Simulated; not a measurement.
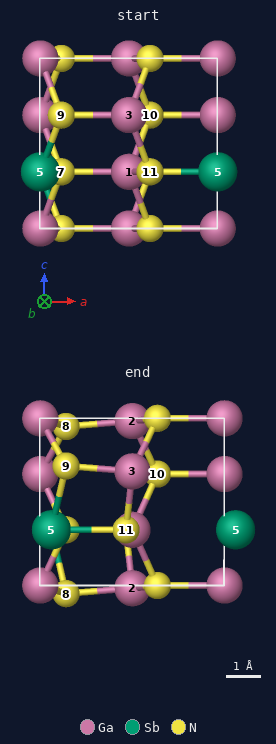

The structure of a crystal of Ga₅SbN₆ (set up in P31m) before (top) and after (bottom) a relaxation, at one scale.

Style: ball-and-stick. Shown: the cell of the calculation, along the b axis.

Case: 1 of 6 Ga sites taken by Sb, cell and atoms relaxed.

Method: DFT PBE, scalar-relativistic, plane waves, PAW.

The input:
```yaml
crystal:
  lattice:
    - [0.0, 0.0, -5.2553049437]
    - [-5.0405638399, -2.9101708899, 0.0]
    - [0.0, 5.8203417796, 0.0]
  atoms:
    - { symbol: Ga, position: [0.5032908228, 0.3333333333, 0.3333333333] }
    - { symbol: Ga, position: [0.5032908228, 0.6666666667, 0.0] }
    - { symbol: Ga, position: [0.5032908228, 0.0, 0.6666666667] }
    - { symbol: Ga, position: [0.0032908228, 0.6666666667, 0.6666666667] }
    - { symbol: Sb, position: [0.0032908228, 0.0, 0.3333333333] }
    - { symbol: Ga, position: [0.0032908228, 0.3333333333, 0.0] }
    - { symbol: "N", position: [0.1217091772, 0.3333333333, 0.3333333333] }
    - { symbol: "N", position: [0.1217091772, 0.6666666667, 0.0] }
    - { symbol: "N", position: [0.1217091772, 0.0, 0.6666666667] }
    - { symbol: "N", position: [0.6217091772, 0.6666666667, 0.6666666667] }
    - { symbol: "N", position: [0.6217091772, 0.0, 0.3333333333] }
    - { symbol: "N", position: [0.6217091772, 0.3333333333, 0.0] }
basis:
  ecutwfc: 420
kpoints:
  mp_grid: { grid: [6, 6, 6] }
hamiltonian:
  xc: pbe
scf:
  occupations: { method: gaussian, width: 0.02 }
output:
  forces: true
  stress: true
  eigenvalues: true
  write_density: true
  write_potential: true
  elf: true
  volumetric_format: npy
relax:
  adjacent_minimum: "off"
  f_tol: 0.015
  max_steps: 60
  cell: { stress_tol: 0.15 }
```

Launched with:
```bash
dft run input.yaml --threads 2 --pin off --max-ram 5120MiB --backend cpu --events-out ev --progress --plain --runs-dir out
```

> What changed between the two?

N11 moves most relative to the cell: 0.84 Å along −a. Largest moves by element: N 0.84 Å, Sb 0.33 Å, Ga 0.09 Å. Cell: a 5.255 → 5.460 Å (+3.9 %), b = c 5.820 → 5.719 Å (−1.7 %). Volume +0.3 %. Near-neighbour distances that change, for instance: Sb5–N11 2.005 → 3.249 Å, Sb5–N11 (another image) 3.250 → 2.211 Å, Sb5–N7 2.037 → 2.227 Å, Ga4–N7 2.037 → 1.941 Å. New bonds form, among them: Sb5–N11 (another periodic image) (3.25 → 2.21 Å). Bonds break, among them: Sb5–N11 (2.01 → 3.25 Å). Among the angles between lasting bonds that change: N8–Ga2–N11 107.8° → 89.9°, Ga2–N8–Sb5 107.8° → 95.9°, Ga1–N11–Ga2 111.1° → 119.1°. The space group stays P31m (No. 157). After 12 accepted moves (14 points after the start) the energy has fallen by 197 meV per atom. The largest force component goes from 2.6 to 0.0036 eV/Å. The pressure goes from 3.73 to 0.00 GPa. The SCF was repeated twice at an unchanged geometry on a basis and grid sized afresh for the cell, which shifted the energy by 0.5 meV per atom at most. The run took 2.3 min on 2 threads of Intel(R) Xeon(R) 6975P-C (Granite Rapids), with other jobs on the host, peak memory 0.69 GiB.
